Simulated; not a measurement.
## Single-point calculation, with input and output: Ti14Ru

The run: single-point calculation of Ti14Ru (defect cell, 15 atoms in the cell). Method and program: DFT, PBE, plane waves, PAW, no spin polarisation.

The structure derives from an entry of the Crystallography Open Database. Some settings of this run were made unusual or wrong on purpose. Figures and captions count atoms from 1; the log counts them from 0 in places.

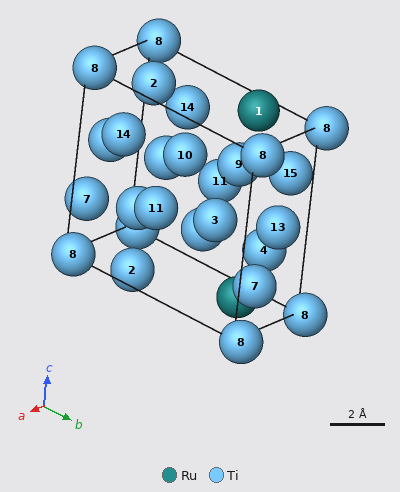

*The input geometry (spheres-only view of the cell of the calculation, seen slightly off an axis; atoms are numbered from 1 in the order of the input).*

The input:
```yaml
crystal:
  lattice:
    - [4.112035046, 4.112035046, -4.112035046]
    - [-4.112035046, -4.112035046, -4.112035046]
    - [-4.112035046, 4.112035046, 4.112035046]
  atoms:
    - { symbol: Ru, position: [0.2599719973, 0.7400280027, 0.0] }
    - { symbol: Ti, position: [0.7123064689, 0.2876935311, 0.0] }
    - { symbol: Ti, position: [0.7475925902, 0.733185885, 0.4807784752] }
    - { symbol: Ti, position: [0.0576571451, 0.7917931857, 0.2487599454] }
    - { symbol: Ti, position: [0.2520868549, 0.5000503761, 0.2500324234] }
    - { symbol: Ti, position: [0.4569667597, 0.1911028003, 0.2487599454] }
    - { symbol: Ti, position: [0.7499820473, -0.0020544315, 0.2500324234] }
    - { symbol: Ti, position: [-0.0328474249, 0.0328474249, 0.0] }
    - { symbol: Ti, position: [0.4999496239, 0.7479131451, 0.7499675766] }
    - { symbol: Ti, position: [0.8088971997, 0.5430332403, 0.7512400546] }
    - { symbol: Ti, position: [-0.015634987, 0.474003636, 0.458368649] }
    - { symbol: Ti, position: [0.266814115, 0.2524074098, 0.5192215248] }
    - { symbol: Ti, position: [0.525996364, 0.015634987, 0.541631351] }
    - { symbol: Ti, position: [0.0020544315, 0.2500179527, 0.7499675766] }
    - { symbol: Ti, position: [0.2082068143, -0.0576571451, 0.7512400546] }
basis:
  ecutwfc: 420
  xc_grid: 2
kpoints:
  mp_grid: { grid: [4, 4, 4], shift: [0.5, 0.5, 0.5] }
hamiltonian:
  xc: pbe
scf:
  occupations: { method: gaussian, width: 0.1 }
  convergence: { dr2_threshold: 1.0e-20 }
  max_iter: 75
output:
  forces: true
  eigenvalues: true
```

Run as:
```bash
dft run input.yaml --threads 4 --pin off --max-ram 8192MiB --backend cpu --events-out ev --progress --plain --runs-dir out
```

Output:
```
Engine: dft, aarch64-unknown-linux-gnu
Pseudopotentials: kind: paw
Pseudopotential: Ru, paw, valence charge 16, recommended cutoff 420 eV (normal), Ru.paw
Pseudopotential: Ti, paw, valence charge 12, recommended cutoff 420 eV (normal), Ti.paw
Functional definition: PBE
  parameter kappa = 0.804
  parameter beta = 0.06672455060314922
  exchange = pbe_x(kappa = kappa, mu = beta*pi^2/3)
  correlation = pbe_c(beta = beta)
Crystal: 15 atoms, lattice volume = 278.119 Å³
Basis set: ecut = 420 eV, 5425 PW (Γ), exchange–correlation on 96×96×96 points (8 copies of the dense FFT grid, shifted against one another)
Bands: 111, of which v1, the nominal top of the filled ones, is band 92 counted from 1 (91 counted from 0)
Symmetry: 4 space group operations
Space group: Fmm2 (ITA 42), of the structure as read, at distance tolerance 6.5e-5 Å
k-points: 15 of 64 (time reversal used)
Non-local potential: Ru, projectors of the file, l = 0: 3, l = 1: 2, l = 2: 2, l = 3: 1
Non-local potential: Ti, projectors of the file, l = 0: 3, l = 1: 2, l = 2: 3, l = 3: 1
PAW form: soft (Blöchl's): semilocal exchange-correlation on the pseudo side does not see the compensation charge
PAW one-centre angular grid: Ru, 590 points (default); XC on 64 Gauss nodes
PAW one-centre angular grid: Ti, 590 points (default); XC on 64 Gauss nodes
Initial density: superposition of atomic densities (neutral atoms: chi_scale 0, normalization atom), corrected by the library's trained network
Initial wavefunctions: pseudopotential atomic-orbital guess
Functional: x = pbe(κ = 0.804, μ = 0.2195149727645171), c = pbe(β = 0.06672455060314922)
SCF iter   1: F=—  HF=-40871.989790 eV  |F-HF|=—  |Δ(HF+E_count)|=         —  Δρ=8.54e-3  dr2=3.96e-1  ethr=1.77e-3  ⟨swp⟩=7.4  Hψ=6370  notcnv=0
preconditioner: auto → Kerker (q_TF=auto, 2.547 Å⁻¹)  [metal: Δε(μ)=0.002 eV  Ē_g=2.416 eV  σ=0.100 eV  W_gap=0.01  n_scr=78 (ndim 8)  ℏωp=17.8 eV  f_vac=0.000  D(μ)=23.56/eV (n_scr^D=320)]
SCF iter   2: F=—  HF=-40871.974942 eV  |F-HF|=—  |Δ(HF+E_count)|=   1.48e-2  Δρ=3.87e-3  dr2=6.47e-2  ethr=2.15e-4  ⟨swp⟩=1.0  Hψ=1920  notcnv=0  defer=1
SCF iter   3: F=—  HF=-40871.973001 eV  |F-HF|=—  |Δ(HF+E_count)|=   1.94e-3  Δρ=1.04e-3  dr2=3.80e-3  ethr=3.51e-5  ⟨swp⟩=2.0  Hψ=1830  notcnv=0  defer=1
SCF iter   4: F=—  HF=-40871.972935 eV  |F-HF|=—  |Δ(HF+E_count)|=   6.63e-5  Δρ=3.49e-4  dr2=7.09e-4  ethr=2.07e-6  ⟨swp⟩=2.0  Hψ=2061  notcnv=0  defer=1
SCF iter   5: F=—  HF=-40871.972869 eV  |F-HF|=—  |Δ(HF+E_count)|=   6.63e-5  Δρ=1.11e-4  dr2=8.46e-5  ethr=3.85e-7  ⟨swp⟩=2.0  Hψ=1863  notcnv=0  defer=1
SCF iter   6: F=—  HF=-40871.972901 eV  |F-HF|=—  |Δ(HF+E_count)|=   3.24e-5  Δρ=5.04e-5  dr2=1.69e-5  ethr=4.60e-8  ⟨swp⟩=2.0  Hψ=2445  notcnv=0  defer=1
SCF iter   7: F=—  HF=-40871.972898 eV  |F-HF|=—  |Δ(HF+E_count)|=   2.68e-6  Δρ=2.11e-5  dr2=2.22e-6  ethr=9.18e-9  ⟨swp⟩=2.1  Hψ=2268  notcnv=0  defer=1
SCF iter   8: F=—  HF=-40871.972655 eV  |F-HF|=—  |Δ(HF+E_count)|=   2.44e-4  Δρ=7.21e-6  dr2=2.51e-7  ethr=1.21e-9  ⟨swp⟩=2.1  Hψ=2322  notcnv=0  defer=1
SCF iter   9: F=—  HF=-40871.972655 eV  |F-HF|=—  |Δ(HF+E_count)|=   1.31e-9  Δρ=2.17e-6  dr2=2.00e-8  ethr=1.36e-10  ⟨swp⟩=2.0  Hψ=1975  notcnv=0  defer=1
SCF iter  10: F=—  HF=-40871.972655 eV  |F-HF|=—  |Δ(HF+E_count)|=  3.35e-10  Δρ=5.34e-7  dr2=8.14e-10  ethr=1.08e-11  ⟨swp⟩=2.0  Hψ=2063  notcnv=0  defer=1
SCF iter  11: F=—  HF=-40871.972655 eV  |F-HF|=—  |Δ(HF+E_count)|=  4.37e-11  Δρ=1.57e-7  dr2=9.22e-11  ethr=4.42e-13 (applied; sched 1.00e-12)  ⟨swp⟩=2.1  Hψ=2899  notcnv=0  defer=41
SCF iter  12: F=—  HF=-40871.972655 eV  |F-HF|=—  |Δ(HF+E_count)|=  1.46e-11  Δρ=6.82e-8  dr2=2.06e-11  ethr=5.01e-14 (applied; sched 1.00e-12)  ⟨swp⟩=2.1  Hψ=2705  notcnv=0  defer=77
SCF iter  13: F=—  HF=-40871.972655 eV  |F-HF|=—  |Δ(HF+E_count)|=    0.00e0  Δρ=1.76e-8  dr2=1.31e-12  ethr=1.12e-14 (applied; sched 1.00e-12)  ⟨swp⟩=2.0  Hψ=2032  notcnv=0  defer=77
SCF iter  14: F=—  HF=-40871.972655 eV  |F-HF|=—  |Δ(HF+E_count)|=  7.28e-12  Δρ=6.07e-9  dr2=1.38e-13  ethr=7.10e-16 (applied; sched 1.00e-12)  ⟨swp⟩=2.0  Hψ=3001  notcnv=0  defer=77
SCF iter  15: F=—  HF=-40871.972655 eV  |F-HF|=—  |Δ(HF+E_count)|=  7.28e-12  Δρ=1.78e-9  dr2=9.37e-15  ethr=7.51e-17 (applied; sched 1.00e-12)  ⟨swp⟩=2.0  Hψ=2072  notcnv=0  defer=77
SCF iter  16: F=—  HF=-40871.972655 eV  |F-HF|=—  |Δ(HF+E_count)|=  1.46e-11  Δρ=6.17e-10  dr2=1.85e-15  ethr=5.09e-18 (applied; sched 1.00e-12)  ⟨swp⟩=2.1  Hψ=2992  notcnv=0  defer=77
SCF iter  17: F=—  HF=-40871.972655 eV  |F-HF|=—  |Δ(HF+E_count)|=  1.46e-11  Δρ=2.23e-10  dr2=2.44e-16  ethr=1.01e-18 (applied; sched 1.00e-12)  ⟨swp⟩=2.0  Hψ=2010  notcnv=0  defer=77
SCF iter  18: F=—  HF=-40871.972655 eV  |F-HF|=—  |Δ(HF+E_count)|=  7.28e-12  Δρ=1.04e-10  dr2=4.38e-17  ethr=9.19e-19 (applied; sched 1.00e-12)  ⟨swp⟩=1.0  Hψ=1588  notcnv=0  defer=77
SCF iter  19: F=—  HF=-40871.972655 eV  |F-HF|=—  |Δ(HF+E_count)|=  7.28e-12  Δρ=3.82e-11  dr2=8.25e-18  ethr=9.19e-19 (applied; sched 1.00e-12)  ⟨swp⟩=1.0  Hψ=1588  notcnv=0  defer=77
SCF iter  20: F=—  HF=-40871.972655 eV  |F-HF|=—  |Δ(HF+E_count)|=  7.28e-12  Δρ=1.25e-11  dr2=7.64e-19  ethr=9.19e-19 (applied; sched 1.00e-12)  ⟨swp⟩=1.0  Hψ=1588  notcnv=0  defer=77
SCF iter  21: F=—  HF=-40871.972655 eV  |F-HF|=—  |Δ(HF+E_count)|=    0.00e0  Δρ=3.97e-12  dr2=7.90e-20  ethr=9.19e-19 (applied; sched 1.00e-12)  ⟨swp⟩=1.0  Hψ=1588  notcnv=0  defer=77
SCF iter  22: F=—  HF=-40871.972655 eV  |F-HF|=—  |Δ(HF+E_count)|=  7.28e-12  Δρ=1.39e-12  dr2=1.18e-20  ethr=1.00e-12  ⟨swp⟩=8.0  Hψ=2613  notcnv=0
SCF iter  23: F=-40871.972655 eV  HF=-40871.972655 eV  |F-HF|=7.28e-12  |Δ(HF+E_count)|=  7.28e-12  Δρ=5.58e-13  dr2=2.07e-21  ethr=1.00e-12  ⟨swp⟩=1.0  Hψ=1725  notcnv=0
SCF 1 converged in 23 iterations: F = -40871.972655 eV  dr2 = 2.07e-21
  greatest PAW one-centre occupation: 0.999 electrons in one spin orbital (limit 2), on the Ti atom at site 14 (counted from 0), in its partial waves of l = 0
```

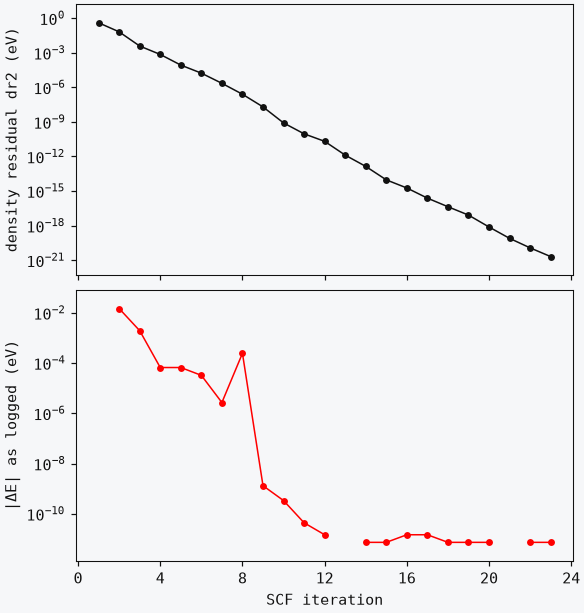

*Convergence of the self-consistent field: density residual dr2 and size of the energy change against the SCF iteration.*

The residual falls at every step.

```
SCF converged after 23 iterations
Free energy (F): -40871.972655 eV
Harris-Foulkes:  -40871.972655 eV  (|F-HF|=7.28e-12)
Internal energy: -40871.853772 eV  (E = F + TS)
E sigma→0 (E₀):  -40871.913213 eV
Entropy (-TS):   -0.118883 eV (-7.926 meV/atom)
Fermi energy:    12.496573 eV
--- Per-component energies (eV) ---
  E_band       = -2557.729579
  E_kinetic    = 4318.199745
  E_local      = -14561.355443  (includes V_loc(G=0)·N_el)
  E_nonlocal   = 460.447908
  E_hartree    = 5889.771386
  E_xc         = -1549.051668
  E_vxc        = -1938.136625  (∫ρ·V_xc dr)
  E_paw        = -18128.251794  (= ΣΔE_a)
  E_vpaw       = -2616.429460  (= ΣTr[D̂ρ^β])
  E_aug_tail   = 0.001524  (compensation charges beyond the density's cutoff)
  E_ewald      = -17301.615430
  E_smearing   = -0.118883  (= −TS)
  E_closure    = 0.000000  (closes the sum)
  Σ components = -40871.972655   (vs F -40871.972655, Δ=0.00e0)
--- Forces (eV/Å), atoms counted from 1 ---
  atom   1  Ru    -0.01105733    -0.01105733     0.00000000
  atom   2  Ti     0.00173887     0.00173887     0.00000000
  atom   3  Ti    -0.00016985    -0.01052041     0.00000000
  atom   4  Ti     0.00604408    -0.00091569     0.00109127
  atom   5  Ti     0.00364639    -0.00187580    -0.00887500
  atom   6  Ti     0.00604408    -0.00091569    -0.00109127
  atom   7  Ti     0.00364639    -0.00187580     0.00887500
  atom   8  Ti    -0.00316502    -0.00316502     0.00000000
  atom   9  Ti    -0.00187580     0.00364639     0.00887500
  atom  10  Ti    -0.00091569     0.00604408     0.00109127
  atom  11  Ti     0.00683770     0.00253807     0.00000000
  atom  12  Ti    -0.01052041    -0.00016985     0.00000000
  atom  13  Ti     0.00253807     0.00683770     0.00000000
  atom  14  Ti    -0.00187580     0.00364639    -0.00887500
  atom  15  Ti    -0.00091569     0.00604408    -0.00109127
  max |Σ_I F_I| component: 6.76e-9 eV/Å
--- Band table (eV; the first three rows and the last of 15) ---
  k-point 0: bands = ["-59.8246", "-44.3799", "-44.2550", "-44.2246", "-44.2133", "-44.2049", "-44.1953", "-44.1946", "-44.1807", "-44.1715", "-44.1149", "-44.1109", "-43.9618", "-43.9574", "-43.9204", "-29.9116", "-29.8055", "-29.7920", "-20.7636", "-20.7481", "-20.7334", "-20.7137", "-20.7084", "-20.6840", "-20.6685", "-20.6590", "-20.6523", "-20.6161", "-20.6051", "-20.5999", "-20.5923", "-20.5528", "-20.5408", "-20.5223", "-20.5156", "-20.4944", "-20.4786", "-20.4484", "-20.4343", "-20.4293", "-20.4004", "-20.3932", "-20.3892", "-20.3640", "-20.3437", "-20.3239", "-20.3236", "-20.2735", "-20.2380", "-20.2197", "-20.2177", "-20.1863", "-20.1638", "-20.1562", "-20.1409", "-20.1186", "-20.1032", "-20.0955", "-20.0608", "-20.0324", "7.0730", "9.0245", "9.1074", "9.2698", "9.5494", "9.7830", "9.8770", "9.9734", "10.1725", "10.3681", "10.3857", "10.4955", "10.6202", "10.8109", "10.8221", "10.9560", "11.0797", "11.0881", "11.1823", "11.3447", "11.4872", "11.5290", "11.5975", "11.7592", "11.8230", "11.8655", "11.9889", "12.0570", "12.1577", "12.2092", "12.2915", "12.4462", "12.5133", "12.5508", "12.6254", "12.6770", "12.7978", "12.9074", "12.9809", "13.0851", "13.1488", "13.1936", "13.2736", "13.3541", "13.4427", "13.5423", "13.6488", "13.7087", "13.7772", "13.8904", "14.0219"]
  k-point 1: bands = ["-59.8246", "-44.3793", "-44.2419", "-44.2314", "-44.2277", "-44.2093", "-44.1907", "-44.1894", "-44.1803", "-44.1702", "-44.1164", "-44.1097", "-43.9605", "-43.9579", "-43.9206", "-29.9116", "-29.8055", "-29.7920", "-20.7586", "-20.7493", "-20.7490", "-20.7144", "-20.7077", "-20.7011", "-20.6821", "-20.6582", "-20.6472", "-20.6190", "-20.6070", "-20.5953", "-20.5795", "-20.5422", "-20.5168", "-20.5147", "-20.5067", "-20.4918", "-20.4671", "-20.4595", "-20.4528", "-20.4379", "-20.4249", "-20.3753", "-20.3744", "-20.3578", "-20.3479", "-20.3453", "-20.2872", "-20.2530", "-20.2493", "-20.2339", "-20.2193", "-20.2000", "-20.1717", "-20.1552", "-20.1350", "-20.1189", "-20.1099", "-20.0916", "-20.0581", "-20.0388", "7.9397", "7.9629", "8.7746", "9.0225", "9.5887", "9.7896", "9.8897", "10.0043", "10.1127", "10.3567", "10.5392", "10.5744", "10.7509", "10.8003", "10.8654", "11.0265", "11.0607", "11.1475", "11.2680", "11.3268", "11.4479", "11.5406", "11.6544", "11.6858", "11.7957", "11.8128", "11.9921", "12.0465", "12.2395", "12.3538", "12.3792", "12.4772", "12.6420", "12.6849", "12.7528", "12.7902", "12.8281", "12.8540", "12.9304", "12.9633", "13.1615", "13.1902", "13.2479", "13.3229", "13.4441", "13.4762", "13.5137", "13.5263", "13.6589", "13.8851", "14.0066"]
  k-point 2: bands = ["-59.8246", "-44.3804", "-44.2619", "-44.2105", "-44.2098", "-44.2039", "-44.2006", "-44.1921", "-44.1896", "-44.1706", "-44.1130", "-44.1127", "-43.9625", "-43.9574", "-43.9202", "-29.9115", "-29.8055", "-29.7920", "-20.7562", "-20.7529", "-20.7390", "-20.7215", "-20.6986", "-20.6882", "-20.6782", "-20.6443", "-20.6222", "-20.6175", "-20.6000", "-20.5887", "-20.5836", "-20.5700", "-20.5425", "-20.5163", "-20.5060", "-20.5026", "-20.4739", "-20.4597", "-20.4504", "-20.4386", "-20.4229", "-20.4012", "-20.3912", "-20.3881", "-20.3622", "-20.3134", "-20.2888", "-20.2851", "-20.2394", "-20.2067", "-20.2004", "-20.1843", "-20.1691", "-20.1556", "-20.1407", "-20.1375", "-20.0963", "-20.0769", "-20.0633", "-20.0312", "6.7529", "9.3738", "9.5891", "9.6443", "9.7022", "9.7155", "9.8402", "10.0306", "10.1863", "10.2656", "10.3240", "10.4273", "10.5491", "10.5734", "10.7225", "10.9289", "10.9885", "11.1076", "11.2264", "11.2810", "11.4203", "11.6105", "11.6120", "11.7343", "11.8243", "11.8606", "12.0078", "12.0430", "12.1038", "12.2145", "12.2513", "12.4264", "12.4342", "12.4985", "12.6536", "12.7103", "12.7232", "12.7609", "12.9267", "13.0799", "13.1117", "13.1803", "13.2794", "13.3201", "13.4209", "13.5974", "13.7021", "13.7821", "13.8766", "13.8859", "14.0340"]
  k-point 14: bands = ["-59.8246", "-44.3792", "-44.2360", "-44.2335", "-44.2133", "-44.2097", "-44.1997", "-44.1960", "-44.1939", "-44.1615", "-44.1191", "-44.1057", "-43.9606", "-43.9572", "-43.9199", "-29.9116", "-29.8055", "-29.7920", "-20.7904", "-20.7718", "-20.7672", "-20.7650", "-20.6630", "-20.6609", "-20.6395", "-20.6380", "-20.6184", "-20.6074", "-20.6069", "-20.5926", "-20.5865", "-20.5490", "-20.5478", "-20.5279", "-20.5165", "-20.5031", "-20.4793", "-20.4627", "-20.4515", "-20.4376", "-20.4066", "-20.3832", "-20.3646", "-20.3566", "-20.3442", "-20.3344", "-20.2913", "-20.2551", "-20.2414", "-20.2250", "-20.2161", "-20.1784", "-20.1759", "-20.1537", "-20.1446", "-20.1352", "-20.0993", "-20.0905", "-20.0816", "-20.0451", "7.9305", "8.7801", "8.8769", "8.9563", "9.1351", "9.4362", "9.6305", "9.7279", "9.8531", "9.9529", "10.1944", "10.4914", "10.7613", "10.9198", "10.9290", "10.9497", "11.0912", "11.2887", "11.5052", "11.5459", "11.5962", "11.7166", "11.7885", "11.7916", "11.9169", "11.9790", "12.0241", "12.1740", "12.2061", "12.3393", "12.4133", "12.4985", "12.5761", "12.5982", "12.7455", "12.9458", "12.9550", "13.0418", "13.1123", "13.2154", "13.2324", "13.3224", "13.3637", "13.4479", "13.4896", "13.5386", "13.5615", "13.6079", "13.7541", "13.8593", "13.9017"]
```

Outcome:

| quantity | value |
| --- | --- |
| outcome | converged |
| electrons treated | 184 |
| free energy | −40871.9727 eV |
| Fermi energy | 12.497 eV |
| gap on the k-point mesh | none (metallic) |
| largest force (length of the vector) | 0.016 eV/Å |
| hardware | 4 threads of Arm Neoverse V1, 24 GiB of memory available, shared host |
| wall time | 35 s (CPU time 2.3 min) |
| peak memory | 1 GiB |

Notes:

The input was spoiled on purpose: an extremely tight threshold (`scf.convergence.dr2_threshold`). The threshold was met all the same, at the cost of more iterations.
